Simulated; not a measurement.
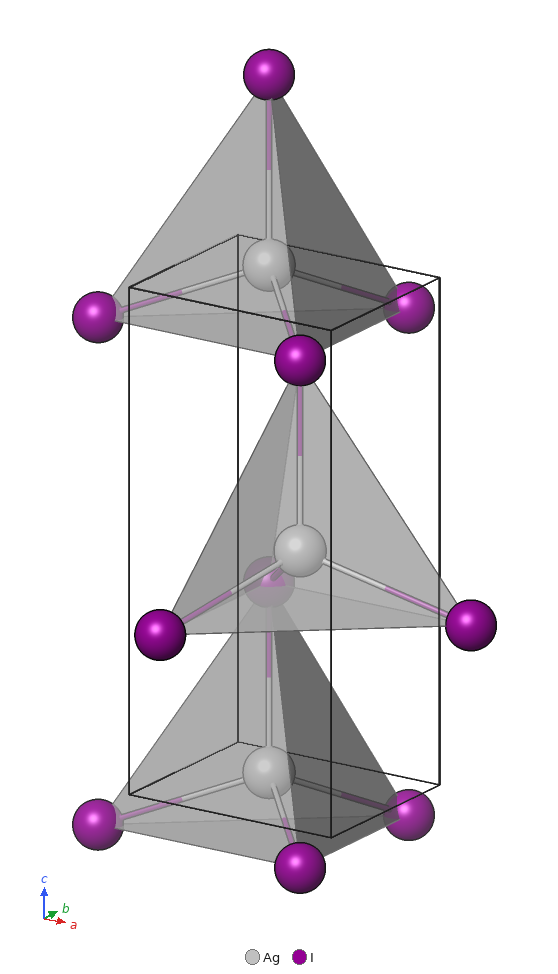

Structure drawing (polyhedral), viewed slightly off an axis. The conventional unit cell is outlined; an atom on or near a face, edge or corner is repeated at each equivalent position. Some neighbours outside the box are added.

AgI, space group P6_3mc (No. 186), a = 4.55 Å, b = 4.55 Å, c = 7.43 Å, α = 90.00°, β = 90.00°, γ = 120.00°.

Calculation details: unnamed code, DFT PBE, scalar-relativistic, plane waves, PAW; an energy cutoff of 420 eV, a 6×6×4 sampling of the Brillouin zone, Gaussian smearing of 0.02 eV, no spin polarisation.

Classify it as metallic or gapped, with the value.

Answer. A semiconductor at this level, with a gap of 1.37 eV on the k-mesh (the true edges may lie between mesh points, so the gap can be somewhat smaller).

The structure was taken from a structure listed in the Materials Project. The cell was then strained or its atoms displaced on purpose. The atoms were relaxed in a fixed cell with DFT PBE, scalar-relativistic, plane waves, PAW.

Run time: the PBE relaxation behind this (4 atoms in its input) took 24 s (wall time) on one thread of Arm Neoverse V2, with a peak memory of 0.47 GiB. The host was shared, so the time is rough. The program was a development build.
